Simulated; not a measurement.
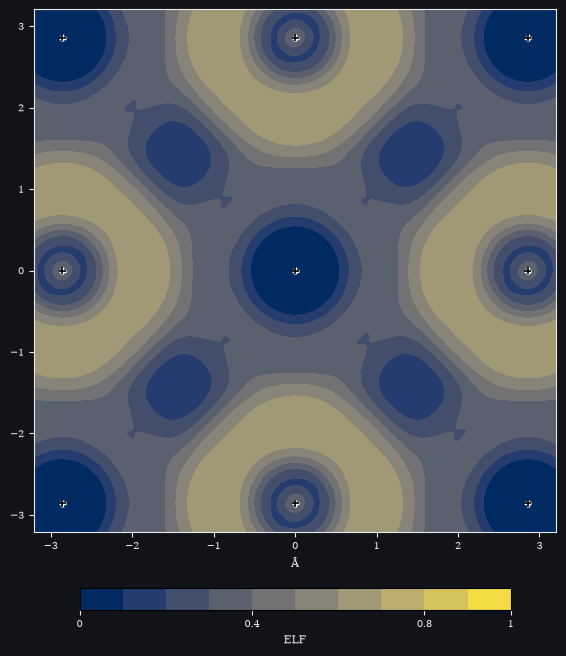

The electron localisation function on a plane through atoms (crosses mark nuclei in the plane).

Theory: DFT PBEsol, scalar-relativistic, plane waves, PAW.

Candidates:
A. CdTe, a = 6.49 Å, b = 6.49 Å, c = 6.49 Å, α = 90.00°, β = 90.00°, γ = 90.00°. Space group F-43m.
B. SnAs, a = 5.72 Å, b = 5.72 Å, c = 5.72 Å, α = 90.00°, β = 90.00°, γ = 90.00°. Space group Fm-3m; computed without spin polarisation.
C. Al₂Pt, a = 5.90 Å, b = 5.90 Å, c = 5.90 Å, α = 90.00°, β = 90.00°, γ = 90.00°. Space group Fm-3m.

**Which candidate gave the map?**

Candidate B: SnAs on the (001) plane of the conventional cell, which holds Sn and As. Sn–As (2.86 Å): the ELF is about 0.55 at the midpoint.

Run times: 3 timed runs behind this (PBEsol cell relaxation) needed 14 to 31 s of wall time each, on one thread of Arm Neoverse V1 or Intel Xeon Platinum 8559C (Emerald Rapids). Shared hosts; development build.
